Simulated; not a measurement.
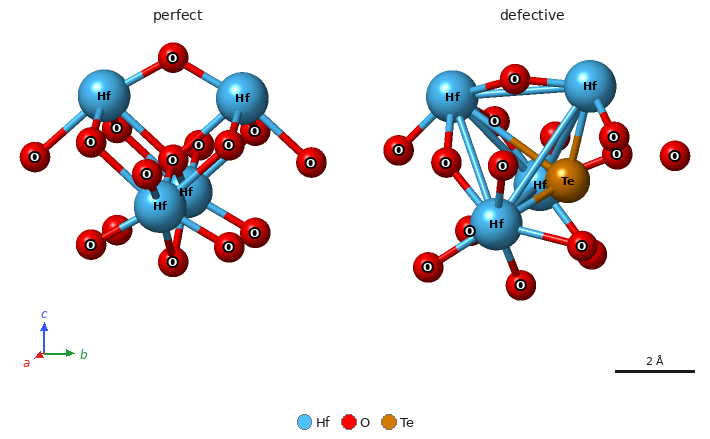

Left: perfect HfO₂. Right: the same region with one point defect, after relaxing the atoms in a supercell of 24 sites. Style: ball-and-stick. Shown: the atoms within 3.8 Å of one point, slightly off an axis.

Method: DFT PBE, scalar-relativistic, plane waves, PAW. Settings: plane-wave cutoff 420 eV; k-point mesh 2 × 2 × 2; occupations gaussian; smearing width 0.01 eV; no spin polarisation. The cell is small and the k-mesh coarse, so the numbers are rough. The axes drawn are those of the host's conventional cell.

Q: Which defect is it?

A: An oxygen atom is replaced by tellurium.

The charge state of the cell is 0.

Q: What does the relaxation do around it?

A: In the host the O atom has 4 Hf at 2.07 to 2.42 Å; the Te atom ends with 5 Hf at 2.57 to 2.97 Å, 7 O at 2.77 to 3.02 Å. Of the host's atoms, an oxygen atom moves furthest from its site, by 1.06 Å. The Te atom itself moves about 1.24 Å from where it was put, the exact value depending on how a shift of the host is counted.

Wall time of the runs with 24 atoms in the input, where recorded: PBE single point, 4.2 s on 4 threads of Intel Xeon Platinum 8259CL (Skylake/Cascade Lake); PBE relaxation, 3.7 min on 4 threads of Arm Neoverse V1. Each time covers all that its run computed. The machines were shared, so the times are rough. The program was a development build.
